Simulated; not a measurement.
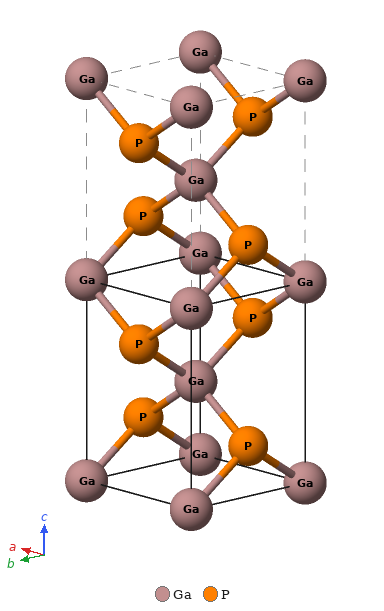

Structure drawing (ball-and-stick), viewed from a general direction. The solid frame is a single conventional unit cell within a 1×1×2 block.

GaP, space group I-4m2 (No. 119), a = 3.85 Å, b = 3.85 Å, c = 5.18 Å, α = 90.00°, β = 90.00°, γ = 90.00°.

The numbers come from DFT r2SCAN, scalar-relativistic, plane waves, PAW, using an energy cutoff of 500 eV, k-points about 0.25 Å⁻¹ apart, Gaussian smearing of 0.05 eV, no spin polarisation.

Question: What is the band gap, if any?

Answer: A semiconductor at this level, with a gap of 1.29 eV on the k-mesh (the true edges may lie between mesh points, so the gap can be somewhat smaller).

Question: What pressure does the calculation give for this cell?

Answer: The computed pressure is 5.0 GPa (compressed: it would expand). The stress isn't hydrostatic: its largest component is 7.6 GPa in size.

It goes back to a structure as deposited in the Crystallography Open Database. The cell was then strained or its atoms displaced on purpose. The program was used for an electronic-structure calculation on it.

At this level of theory the run's own cell isn't at rest (compressed, at 5 GPa), so its distances can differ from those at equilibrium, the more so the softer the solid.

The r2SCAN single point behind this (2 atoms in its input) took 9.7 s of wall time on one thread of Arm Neoverse V1, with a peak memory of 0.44 GiB. The command was `dft run input.yaml --threads 1 --pin off --max-ram 2560MiB --backend cpu --events-out ev --progress --plain --runs-dir out`. The host was shared, and the program was a development build.
